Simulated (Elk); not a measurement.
The coordinates of a crystal:

```
CELL_PARAMETERS angstrom
5.45100 0.00000 0.00000
0.00000 5.45100 0.00000
0.00000 0.00000 5.45100
ATOMIC_POSITIONS crystal
Al 0.00000 0.00000 0.00000
P 0.25000 0.25000 0.25000
Al 0.00000 0.50000 0.50000
P 0.25000 0.75000 0.75000
Al 0.50000 0.00000 0.50000
P 0.75000 0.25000 0.75000
Al 0.50000 0.50000 0.00000
P 0.75000 0.75000 0.25000
```

### What crystal do these data define?

The stoichiometry is AlP. The lattice is face-centred cubic and the space group F-43m (No. 216). The structure is of the kind named zinc blende (sphalerite type). The cell comprises 4 formula units: 4 Al, 4 P. Each Al atom is coordinated by four P in a tetrahedral arrangement at 2.36 Å. P is linked to four Al in a tetrahedral arrangement at 2.36 Å. The bonds build a three-dimensional framework.

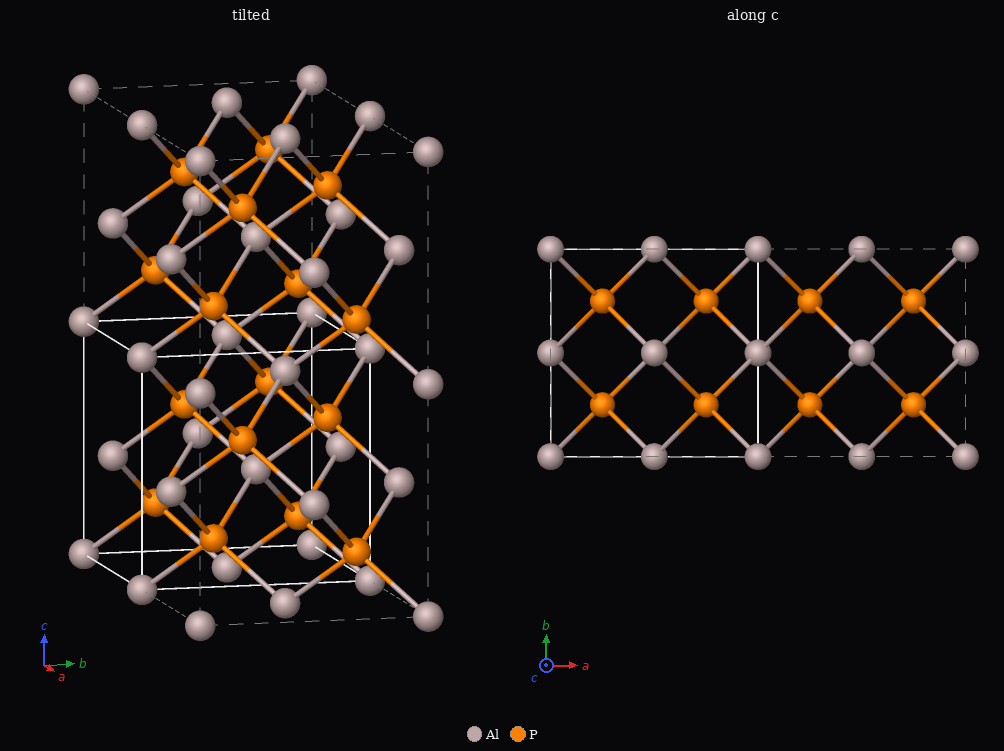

A ball-and-stick rendering, viewed slightly off an axis and along the c axis. The conventional unit cell (solid box) is repeated to 2×1×2 cells.

It goes back to a structure as deposited in the Crystallography Open Database. Earlier steps of the study may have refined or changed the cell and positions. Elk was used for an electronic-structure calculation on it.

Cost: the Elk run behind this (2 atoms in its input) took 1.7 min on one thread (processor not recorded).
